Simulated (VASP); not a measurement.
## Run report: CaS, phonon calculation (part 1 of 3)

System: CaS (Fm-3m, 2 atoms in the cell).
Method: Kohn-Sham DFT of a periodic cell, PBEsol, VASP PAW PBE potentials, recommended, no spin polarisation (VASP 6.6.1).

The structure derives from an entry of the Crystallography Open Database. It belongs to a series of runs on one base structure; here: zone-centre phonons at 25 GPa.

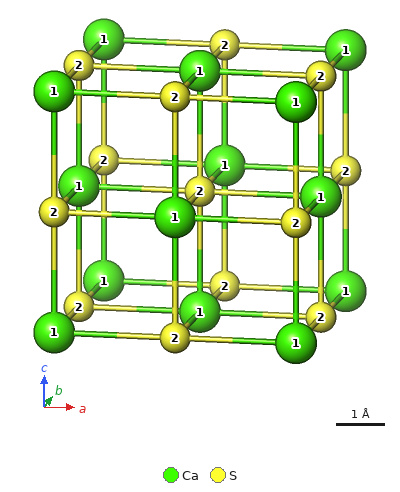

*The structure as given in the input (ball-and-stick view of the cell 4 times as large as that of the calculation, set on its symmetry axes, seen slightly off an axis; atoms are numbered from 1 in the order of the input).*

Near neighbours in the crystal (not all of them lie inside the picture): Ca has 6 S at 2.60 Å; S has 6 Ca at 2.60 Å.

## INCAR
```
SYSTEM = CaS
PREC     = Accurate       ! precision mode
ENCUT    = 520            ! plane-wave cutoff, eV
EDIFF    = 1E-8           ! SCF threshold, eV
ISMEAR   = 0              ! smearing method
SIGMA    = 0.01           ! smearing width, eV
LREAL    = .False.        ! projectors in reciprocal space
LASPH    = .True.         ! aspherical terms in the spheres
NELM     = 100            ! most SCF steps
ALGO     = Fast           ! electronic algorithm
ISIF     = 2              ! what is computed and relaxed
LWAVE    = .False.        ! write WAVECAR
LCHARG   = .False.        ! write CHGCAR
GGA      = PS             ! functional
NBANDS   = 15             ! bands
IBRION   = 8              ! ionic algorithm
NSW      = 1              ! ionic steps
LEPSILON = .True.         ! dielectric tensor by DFPT
```

## KPOINTS
```
regular mesh
0
Gamma
  10 10 10
  0 0 0
```

## POSCAR
```
CaS
1.0
    0.0000000000      2.5956084632      2.5956084632
    2.5956084632      0.0000000000      2.5956084632
    2.5956084632      2.5956084632      0.0000000000
Ca S
1 1
Direct
    0.0000000000      0.0000000000      0.0000000000
    0.5000000000      0.5000000000      0.5000000000
```

Run on 1 thread of Intel Xeon (Sapphire Rapids), 192 GiB of memory available, shared host.

Run as:
```bash
cat potpaw_PBE.64/Ca_sv/POTCAR potpaw_PBE.64/S/POTCAR > POTCAR
mpirun -np 1 vasp_std > vasp.out
```

## OSZICAR
```
N       E                     dE             d eps       ncg     rms          rms(c)
DAV:   1     0.113930256785E+03    0.11393E+03   -0.79096E+03  1410   0.104E+03
DAV:   2    -0.603124784142E+01   -0.11996E+03   -0.11322E+03  1711   0.268E+02
DAV:   3    -0.103428029079E+02   -0.43116E+01   -0.42777E+01  1875   0.483E+01
DAV:   4    -0.105128306010E+02   -0.17003E+00   -0.16990E+00  2028   0.862E+00
DAV:   5    -0.105145485980E+02   -0.17180E-02   -0.17179E-02  1904   0.862E-01    0.551E+00
RMM:   6    -0.103115562067E+02    0.20299E+00   -0.19944E-01  1413   0.228E+00    0.378E+00
RMM:   7    -0.102776029891E+02    0.33953E-01   -0.12116E-01  1449   0.229E+00    0.156E+00
RMM:   8    -0.102767249772E+02    0.87801E-03   -0.22091E-02  1572   0.122E+00    0.247E-01
RMM:   9    -0.102772208410E+02   -0.49586E-03   -0.65951E-03  1663   0.428E-01    0.118E-01
RMM:  10    -0.102774307606E+02   -0.20992E-03   -0.17520E-03  1733   0.202E-01    0.128E-01
RMM:  11    -0.102775526836E+02   -0.12192E-03   -0.65592E-04  1727   0.117E-01    0.192E-01
RMM:  12    -0.102776973378E+02   -0.14465E-03   -0.98686E-04  1474   0.337E-01    0.233E-01
RMM:  13    -0.102775482467E+02    0.14909E-03   -0.80056E-05  1534   0.876E-02    0.113E-01
RMM:  14    -0.102775082574E+02    0.39989E-04   -0.29341E-05  1594   0.443E-02    0.640E-02
RMM:  15    -0.102774890733E+02    0.19184E-04   -0.63031E-05  1639   0.702E-02    0.855E-03
RMM:  16    -0.102774910308E+02   -0.19575E-05   -0.18966E-05  1728   0.281E-02    0.152E-02
RMM:  17    -0.102774913836E+02   -0.35275E-06   -0.39558E-06  1799   0.962E-03    0.113E-02
RMM:  18    -0.102774914095E+02   -0.25907E-07   -0.90903E-07  1674   0.736E-03    0.515E-03
RMM:  19    -0.102774916251E+02   -0.21560E-06   -0.35179E-07  1721   0.529E-03    0.145E-03
RMM:  20    -0.102774917265E+02   -0.10136E-06   -0.10157E-07  1605   0.261E-03    0.301E-04
RMM:  21    -0.102774917551E+02   -0.28676E-07   -0.39029E-08  1307   0.122E-03    0.125E-04
RMM:  22    -0.102774917763E+02   -0.21118E-07   -0.14189E-08  1157   0.813E-04    0.125E-04
RMM:  23    -0.102774917703E+02    0.59763E-08   -0.96123E-09  1023   0.649E-04
   1 F= -.10277492E+02 E0= -.10277492E+02  d E =-.297287E-53
 Linear response reoptimize wavefunctions
DAV:   1    -0.102774917727E+02   -0.24174E-08   -0.37159E-08  1438   0.525E-04
DAV:   2    -0.102774917727E+02   -0.12960E-10   -0.22757E-10  1112   0.983E-05
 Linear response G [H, r] |phi>, progress :
  Direction:   1
       N       E                     dE             d eps       ncg     rms
RMM:   1    -0.552822538646E+02   -0.55282E+02    0.65994E+02  2563   0.154E+02
RMM:   2    -0.594543351930E+02   -0.41721E+01   -0.13755E+01  2611   0.265E+01
RMM:   3    -0.602824194137E+02   -0.82808E+00   -0.42151E+00  3026   0.900E+00
RMM:   4    -0.604239653679E+02   -0.14155E+00   -0.12135E+00  3327   0.344E+00
RMM:   5    -0.604574054258E+02   -0.33440E-01   -0.23021E-01  3381   0.144E+00
RMM:   6    -0.604634864235E+02   -0.60810E-02   -0.46154E-02  3474   0.614E-01
RMM:   7    -0.604645272116E+02   -0.10408E-02   -0.69748E-03  3520   0.261E-01
RMM:   8    -0.604651971562E+02   -0.66994E-03   -0.27225E-03  3618   0.117E-01
RMM:   9    -0.604645323278E+02    0.66483E-03    0.75826E-03  3650   0.523E-02
RMM:  10    -0.604650253549E+02   -0.49303E-03    0.21120E-03  3651   0.251E-02
RMM:  11    -0.604649805534E+02    0.44801E-04   -0.94914E-04  3618   0.139E-02
RMM:  12    -0.604649833373E+02   -0.27839E-05    0.21612E-04  3614   0.930E-03
RMM:  13    -0.604649836882E+02   -0.35094E-06   -0.39638E-04  3594   0.729E-03
RMM:  14    -0.604649845500E+02   -0.86178E-06   -0.41066E-05  3572   0.640E-03
RMM:  15    -0.604649842807E+02    0.26931E-06   -0.22099E-04  3574   0.603E-03
RMM:  16    -0.604649830526E+02    0.12281E-05    0.31205E-05  3580   0.587E-03
RMM:  17    -0.604649847438E+02   -0.16912E-05   -0.22247E-04  3635   0.581E-03
RMM:  18    -0.604649782405E+02    0.65032E-05    0.13645E-05  3647   0.579E-03
 Linear response G [H, r] |phi>, progress :
  Direction:   2
       N       E                     dE             d eps       ncg     rms
RMM:   1    -0.521447999204E+02   -0.52145E+02    0.64248E+02  2553   0.149E+02
RMM:   2    -0.524531810588E+02   -0.30838E+00   -0.12671E+01  2585   0.260E+01
RMM:   3    -0.530047658199E+02   -0.55158E+00   -0.25024E+00  3030   0.816E+00
RMM:   4    -0.530999665065E+02   -0.95201E-01   -0.58337E-01  3333   0.285E+00
RMM:   5    -0.531222234493E+02   -0.22257E-01   -0.11254E-01  3416   0.113E+00
RMM:   6    -0.531255656907E+02   -0.33422E-02   -0.19789E-02  3486   0.466E-01
RMM:   7    -0.531262134259E+02   -0.64774E-03   -0.29242E-03  3556   0.198E-01
RMM:   8    -0.531263314600E+02   -0.11803E-03   -0.40159E-04  3624   0.877E-02
RMM:   9    -0.531263614647E+02   -0.30005E-04    0.16656E-04  3684   0.422E-02
RMM:  10    -0.531263679130E+02   -0.64482E-05    0.36004E-04  3683   0.209E-02
RMM:  11    -0.531263709224E+02   -0.30094E-05   -0.10218E-04  3644   0.119E-02
RMM:  12    -0.531263710078E+02   -0.85416E-07    0.39331E-05  3605   0.773E-03
RMM:  13    -0.531263720936E+02   -0.10858E-05    0.10458E-05  3610   0.608E-03
RMM:  14    -0.531263725084E+02   -0.41484E-06   -0.11616E-04  3559   0.527E-03
RMM:  15    -0.531263725440E+02   -0.35547E-07   -0.10988E-04  3608   0.496E-03
RMM:  16    -0.531263724799E+02    0.64098E-07   -0.11542E-04  3614   0.482E-03
RMM:  17    -0.531263725836E+02   -0.10373E-06   -0.11918E-04  3658   0.476E-03
RMM:  18    -0.531263735208E+02   -0.93722E-06   -0.11095E-04  3685   0.474E-03
 Linear response G [H, r] |phi>, progress :
  Direction:   3
       N       E                     dE             d eps       ncg     rms
RMM:   1    -0.519999194304E+02   -0.52000E+02    0.70537E+02  2446   0.153E+02
RMM:   2    -0.517287652301E+02    0.27115E+00   -0.15858E+01  2563   0.258E+01
RMM:   3    -0.523644019344E+02   -0.63564E+00   -0.47642E+00  2927   0.880E+00
RMM:   4    -0.525627941494E+02   -0.19839E+00   -0.15755E+00  3147   0.352E+00
RMM:   5    -0.526195077261E+02   -0.56714E-01   -0.27229E-01  3235   0.146E+00
RMM:   6    -0.526278599223E+02   -0.83522E-02   -0.49604E-02  3347   0.617E-01
RMM:   7    -0.526292808966E+02   -0.14210E-02   -0.81838E-03  3447   0.268E-01
RMM:   8    -0.526295755967E+02   -0.29470E-03   -0.40400E-04  3563   0.120E-01
RMM:   9    -0.526296122015E+02   -0.36605E-04    0.68668E-04  3553   0.551E-02
RMM:  10    -0.526296238309E+02   -0.11629E-04   -0.65868E-04  3584   0.280E-02
RMM:  11    -0.526296268941E+02   -0.30632E-05   -0.39599E-04  3598   0.158E-02
RMM:  12    -0.526296276695E+02   -0.77537E-06   -0.23828E-04  3594   0.101E-02
RMM:  13    -0.526296278965E+02   -0.22705E-06   -0.14559E-04  3572   0.761E-03
RMM:  14    -0.526296279635E+02   -0.67005E-07   -0.24544E-04  3599   0.662E-03
RMM:  15    -0.526296279280E+02    0.35561E-07   -0.18287E-04  3601   0.605E-03
RMM:  16    -0.526296279353E+02   -0.73341E-08   -0.24375E-04  3616   0.580E-03
RMM:  17    -0.526296279763E+02   -0.41029E-07   -0.12811E-04  3613   0.570E-03
RMM:  18    -0.526296280261E+02   -0.49742E-07   -0.22356E-04  3657   0.563E-03
 Linear response to external field (no local field effect), progress :
  Direction:   1
       N       E                     dE             d eps       ncg     rms          rms(c)
RMM:   1    -0.749106785798E+00   -0.74911E+00   -0.33016E+00  3281   0.495E+00
RMM:   2    -0.789589732514E+00   -0.40483E-01   -0.67876E-02  2741   0.116E+00
RMM:   3    -0.793702903343E+00   -0.41132E-02   -0.16495E-02  3161   0.432E-01
RMM:   4    -0.794430791278E+00   -0.72789E-03   -0.24816E-03  3345   0.147E-01
RMM:   5    -0.794504440963E+00   -0.73650E-04   -0.32033E-04  3415   0.546E-02
RMM:   6    -0.794515832765E+00   -0.11392E-04   -0.50627E-05  3424   0.210E-02
RMM:   7    -0.794517202746E+00   -0.13700E-05   -0.69294E-06  3412   0.860E-03
RMM:   8    -0.794517452022E+00   -0.24928E-06   -0.63078E-06  3381   0.351E-03
RMM:   9    -0.794517496387E+00   -0.44366E-07   -0.53303E-05  3360   0.162E-03
RMM:  10    -0.794517510321E+00   -0.13933E-07   -0.65057E-06  3337   0.792E-04
RMM:  11    -0.794517511507E+00   -0.11862E-08   -0.10240E-05  3307   0.487E-04
RMM:  12    -0.794517511959E+00   -0.45271E-09   -0.19214E-06  3273   0.357E-04
RMM:  13    -0.794517512065E+00   -0.10599E-09   -0.13101E-06  3157   0.312E-04
RMM:  14    -0.794517512155E+00   -0.89508E-10   -0.11375E-06  3051   0.296E-04
RMM:  15    -0.794517512727E+00   -0.57207E-09   -0.98640E-07  2980   0.289E-04
RMM:  16    -0.794517512351E+00    0.37605E-09   -0.95709E-07  2928   0.287E-04
 Linear response to external field (no local field effect), progress :
  Direction:   2
       N       E                     dE             d eps       ncg     rms          rms(c)
RMM:   1    -0.569679377701E+00   -0.56968E+00   -0.25370E+00  3309   0.442E+00
RMM:   2    -0.599653639269E+00   -0.29974E-01   -0.40619E-02  2737   0.949E-01
RMM:   3    -0.601938113027E+00   -0.22845E-02   -0.10903E-02  3177   0.350E-01
RMM:   4    -0.602403093069E+00   -0.46498E-03   -0.16470E-03  3359   0.120E-01
RMM:   5    -0.602449144459E+00   -0.46051E-04   -0.21840E-04  3436   0.450E-02
RMM:   6    -0.602456294728E+00   -0.71503E-05   -0.35854E-05  3458   0.174E-02
RMM:   7    -0.602457180814E+00   -0.88609E-06   -0.68697E-06  3443   0.722E-03
RMM:   8    -0.602457357028E+00   -0.17621E-06   -0.10612E-05  3416   0.295E-03
RMM:   9    -0.602457384735E+00   -0.27707E-07   -0.48255E-05  3391   0.136E-03
RMM:  10    -0.602457391764E+00   -0.70288E-08   -0.74306E-06  3332   0.650E-04
RMM:  11    -0.602457393065E+00   -0.13017E-08   -0.76847E-06  3301   0.402E-04
RMM:  12    -0.602457392907E+00    0.15850E-09   -0.10165E-06  3276   0.294E-04
RMM:  13    -0.602457392992E+00   -0.84832E-10   -0.15355E-06  3123   0.257E-04
RMM:  14    -0.602457392444E+00    0.54737E-09   -0.25088E-07  3015   0.245E-04
RMM:  15    -0.602457393586E+00   -0.11420E-08   -0.58833E-07  2955   0.242E-04
RMM:  16    -0.602457393703E+00   -0.11651E-09   -0.57621E-07  2901   0.240E-04
 Linear response to external field (no local field effect), progress :
  Direction:   3
       N       E                     dE             d eps       ncg     rms          rms(c)
RMM:   1    -0.336604619896E+00   -0.33660E+00   -0.84875E-01  3119   0.445E+00
RMM:   2    -0.352328633268E+00   -0.15724E-01   -0.49161E-02  2664   0.102E+00
RMM:   3    -0.355300247546E+00   -0.29716E-02   -0.11897E-02  3070   0.369E-01
RMM:   4    -0.355864146409E+00   -0.56390E-03   -0.16218E-03  3194   0.125E-01
RMM:   5    -0.355931031417E+00   -0.66885E-04   -0.23252E-04  3319   0.450E-02
RMM:   6    -0.355938820495E+00   -0.77891E-05   -0.32046E-05  3281   0.172E-02
RMM:   7    -0.355939985356E+00   -0.11649E-05   -0.61162E-06  3254   0.702E-03
RMM:   8    -0.355940177006E+00   -0.19165E-06   -0.16859E-05  3209   0.292E-03
RMM:   9    -0.355940208371E+00   -0.31365E-07   -0.11441E-05  3206   0.139E-03
RMM:  10    -0.355940214397E+00   -0.60254E-08   -0.52812E-06  3182   0.702E-04
RMM:  11    -0.355940216333E+00   -0.19365E-08   -0.66175E-06  3127   0.449E-04
RMM:  12    -0.355940215942E+00    0.39130E-09   -0.15481E-06  3051   0.346E-04
RMM:  13    -0.355940216775E+00   -0.83315E-09   -0.17492E-06  2926   0.311E-04
RMM:  14    -0.355940214969E+00    0.18061E-08   -0.42373E-07  2804   0.298E-04
RMM:  15    -0.355940214726E+00    0.24297E-09    0.10808E-07  2730   0.294E-04
RMM:  16    -0.355940214744E+00   -0.18164E-10   -0.71237E-08  2722   0.292E-04
 Linear response to external field, progress :
  Direction:   1
       N       E                     dE             d eps       ncg     rms          rms(c)
RMM:   1    -0.551821046082E+00   -0.55182E+00   -0.22293E+00  6935   0.461E+00
RMM:   2    -0.580490354336E+00   -0.28669E-01   -0.52210E-02  5773   0.104E+00    0.148E+00
RMM:   3    -0.536462463645E+00    0.44028E-01   -0.81528E-02  5923   0.132E+00    0.736E-01
RMM:   4    -0.547304191016E+00   -0.10842E-01   -0.37058E-02  6488   0.932E-01    0.252E-01
RMM:   5    -0.559472509304E+00   -0.12168E-01   -0.30635E-03  6673   0.335E-01    0.617E-02
RMM:   6    -0.559465734602E+00    0.67747E-05   -0.81182E-04  7096   0.127E-01    0.282E-02
RMM:   7    -0.560081516608E+00   -0.61578E-03   -0.12936E-04  6990   0.545E-02    0.128E-02
RMM:   8    -0.560183989512E+00   -0.10247E-03   -0.35502E-05  7298   0.239E-02    0.280E-03
RMM:   9    -0.560224682777E+00   -0.40693E-04   -0.34654E-05  7343   0.926E-03    0.154E-03
RMM:  10    -0.560227812429E+00   -0.31297E-05   -0.22893E-05  7434   0.406E-03    0.107E-03
RMM:  11    -0.560230489935E+00   -0.26775E-05   -0.60617E-06  7489   0.183E-03    0.262E-04
RMM:  12    -0.560229995581E+00    0.49435E-06   -0.43671E-06  7633   0.880E-04    0.207E-04
RMM:  13    -0.560230446112E+00   -0.45053E-06   -0.13627E-06  7482   0.477E-04    0.947E-05
RMM:  14    -0.560230723585E+00   -0.27747E-06   -0.97374E-07  7411   0.316E-04    0.242E-05
RMM:  15    -0.560230627687E+00    0.95898E-07   -0.46254E-07  6867   0.228E-04    0.116E-05
RMM:  16    -0.560230657109E+00   -0.29422E-07   -0.25821E-07  6551   0.201E-04    0.351E-06
 Linear response to external field, progress :
  Direction:   2
       N       E                     dE             d eps       ncg     rms          rms(c)
RMM:   1    -0.551793918332E+00   -0.55179E+00   -0.22291E+00  6941   0.461E+00
RMM:   2    -0.580498321473E+00   -0.28704E-01   -0.52234E-02  5790   0.104E+00    0.148E+00
RMM:   3    -0.536448782468E+00    0.44050E-01   -0.81362E-02  5921   0.132E+00    0.737E-01
RMM:   4    -0.547318399857E+00   -0.10870E-01   -0.37264E-02  6485   0.934E-01    0.252E-01
RMM:   5    -0.559460064831E+00   -0.12142E-01   -0.30766E-03  6678   0.336E-01    0.618E-02
RMM:   6    -0.559467197139E+00   -0.71323E-05   -0.81757E-04  7091   0.128E-01    0.283E-02
RMM:   7    -0.560082499009E+00   -0.61530E-03   -0.12921E-04  7011   0.546E-02    0.130E-02
RMM:   8    -0.560183654349E+00   -0.10116E-03   -0.48929E-05  7295   0.240E-02    0.272E-03
RMM:   9    -0.560226014198E+00   -0.42360E-04   -0.39372E-05  7355   0.923E-03    0.150E-03
RMM:  10    -0.560228855271E+00   -0.28411E-05   -0.22542E-05  7443   0.402E-03    0.107E-03
RMM:  11    -0.560231525802E+00   -0.26705E-05   -0.60023E-06  7496   0.180E-03    0.254E-04
RMM:  12    -0.560231027784E+00    0.49802E-06   -0.35892E-06  7652   0.863E-04    0.204E-04
```

Timing: the PBEsol phonon run behind this took 8.9 min of wall time on one MPI rank of Intel Xeon Platinum 8488C (Sapphire Rapids). The machine was shared with other jobs, which can slow a run.
